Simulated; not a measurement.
P: several calculations on one system

## 1. Relaxation

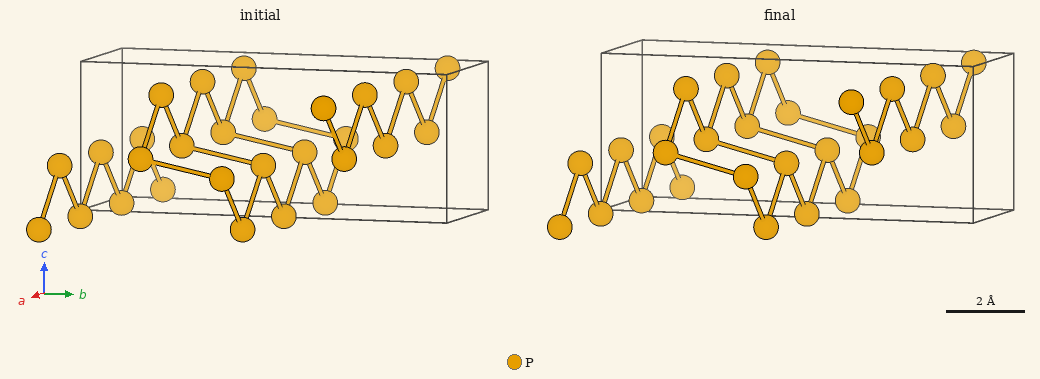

The structure of solid P (set up in Cmce) before (left) and after (right) a relaxation, at one scale.

A ball-and-stick model of the conventional cell (2 times the calculation's cell), repeated 3 × 1 × 1 with one cell outlined, seen slightly off an axis. Lengths and directions refer to the drawn axes.

Case: relaxed at -2 GPa.

Theory: DFT PBEsol+D3(BJ), scalar-relativistic, plane waves, PAW.

Input file:
```yaml
crystal:
  lattice:
    - [1.6853995661, -4.9797751896, 0.0]
    - [1.6853995661, 4.9797751896, 0.0]
    - [0.0, 0.0, 3.8545727617]
  atoms:
    - { symbol: P, position: [0.1111676012, 0.8888323988, 0.9430552443] }
    - { symbol: P, position: [0.6111676012, 0.3888323988, 0.5569447557] }
    - { symbol: P, position: [0.8888323988, 0.1111676012, 0.0569447557] }
    - { symbol: P, position: [0.3888323988, 0.6111676012, 0.4430552443] }
basis:
  ecutwfc: 420
kpoints:
  mp_grid: { grid: [14, 14, 12] }
hamiltonian:
  xc: pbesol
  dispersion: d3bj
scf:
  occupations: { method: gaussian, width: 0.1 }
output:
  forces: true
  stress: true
  eigenvalues: true
relax:
  adjacent_minimum: "off"
  f_tol: 0.008
  max_steps: 50
  cell: { stress_tol: 0.08, p_target: -2.0 }
```

Run as
```bash
dft run input.yaml --threads 1 --pin off --max-ram 2560MiB --backend cpu --events-out ev --progress --plain --runs-dir out
```

Summarise the run.

After 8 accepted moves (10 points after the start) the energy has risen by 29.7 meV per cell of the calculation. With the target pressure of -2 GPa, the enthalpy E + pV changes by −16.9 meV per cell of the calculation. Largest force component: 0.13 eV/Å at the start, 0.00045 eV/Å at the end. Pressure: −1.92 GPa at the start and −2.00 GPa at the end. The SCF was repeated twice at an unchanged geometry on a basis and grid sized afresh for the cell, which shifted the energy by 1.5 meV per cell of the calculation at most. The largest moves relative to the cell, 0.056 Å, are those of P1, P2, P3 and P4. P4 goes along [0 −1 −3]. The drawn cell changes as follows: a 3.371 → 3.329 Å (−1.2 %), b 9.960 → 10.114 Å (+1.6 %), c 3.855 → 4.065 Å (+5.5 %); the volume changes by +5.8 %. Some distances before and after: P1–P2 2.248 → 2.229 Å, P1–P3 2.257 → 2.248 Å. The space group stays Cmce (No. 64).

## 2. Relaxation

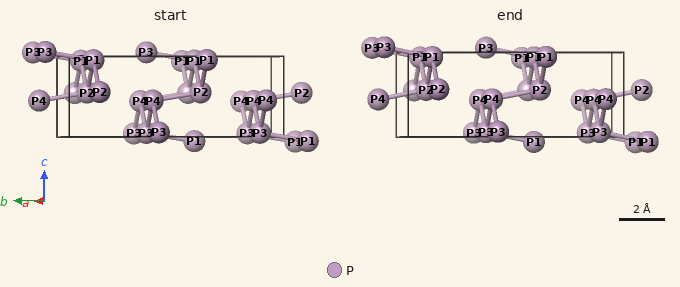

The structure of a crystal of P (set up in Cmce) before (left) and after (right) a relaxation, at one scale.

The picture is a ball-and-stick view of the conventional cell (2 times the calculation's cell), seen from a free direction. Lengths and directions refer to the drawn axes.

These are results of DFT PBEsol+D3(BJ), scalar-relativistic, plane waves, PAW, not measurements. Set-up: plane-wave cutoff 420 eV; k-point mesh 14 × 14 × 12; occupations gaussian; smearing width 0.1 eV; no spin polarisation; cell and atoms relaxed; force threshold 0.005 eV/Å; at most 80 steps.

What changed between the two?

The largest moves relative to the cell, 0.025 Å, are those of P1, P2, P3 and P4. P1 goes roughly along −c. The drawn cell changes as follows: a 3.435 → 3.349 Å (−2.5 %), b 9.845 → 9.896 Å (+0.5 %), c 3.653 → 3.830 Å (+4.8 %); the volume changes by +2.7 %. Among the contacts that change: P1–P2 2.252 → 2.234 Å, P1–P3 2.233 → 2.243 Å. Among the angles between lasting bonds that change: P2–P1–P2 99.4° → 97.1°. The space group stays Cmce (No. 64). Over 7 accepted moves (9 points after the start) the energy falls by 22.0 meV per cell of the calculation. The largest force component goes from 0.064 to 0.0015 eV/Å. The pressure goes from 0.31 to 0.01 GPa. At 2 points the geometry stayed and the basis and grid were re-selected for the new cell (energy shift of 1.0 meV per cell of the calculation at most each time). Cost: 4.3 min on 1 thread of Intel(R) Xeon(R) Platinum 8259CL CPU @ 2.50GHz (Skylake/Cascade Lake) (shared host), peak memory 0.66 GiB.

## 3. A change

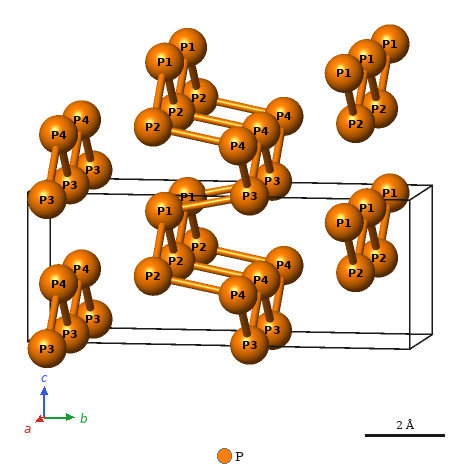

This is crystalline P (set up in Cmce). Style: ball-and-stick. Shown: the conventional cell (2 times the calculation's cell), repeated 2 × 1 × 2 with one cell outlined, slightly off an axis. Lengths and directions refer to the drawn axes.

The calculation used an electronic-structure code, DFT PBEsol+D3(BJ), scalar-relativistic, plane waves, PAW. Set-up: plane-wave cutoff 420 eV; occupations gaussian; smearing width 0.1 eV; no spin polarisation. The k-mesh is chosen for each cell (14×14×12, 14×14×14).

Change: The crystal is put under a hydrostatic pressure of 40 GPa. Cell and atoms are relaxed at that pressure.

What is the effect?

Answer. Energy change: +384 meV per atom. (The two runs use different k-meshes.) Pressure: 0.0 GPa before, 40.0 GPa after. Cell: a 3.349 → 2.975 Å (−11.2 %), b 9.896 → 8.806 Å (−11.0 %), c 3.830 → 3.378 Å (−11.8 %). Volume −30.3 %. The largest moves relative to the cell, 0.22 Å, are those of P1, P2, P3 and P4. P1 goes roughly along [0 −1 3]. Among the bonded contacts that change: P–P 2.886 → 2.251 Å, P–P 2.237 → 2.178 to 2.251 Å. New contacts form: P1–P2 (2.89 → 2.25 Å), P3–P4 (2.89 → 2.25 Å). The space group (tolerance 0.01 Å) goes from Cmce (No. 64) to Fmmm (No. 69).

Drawn alike, the variant:

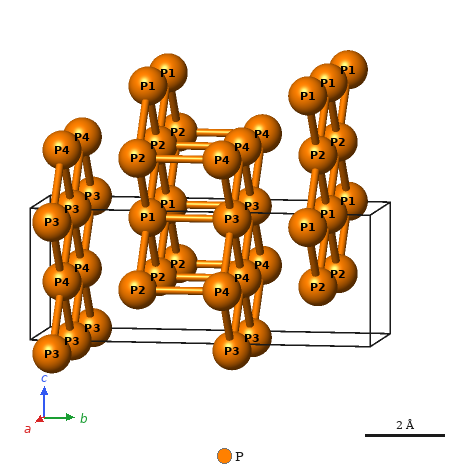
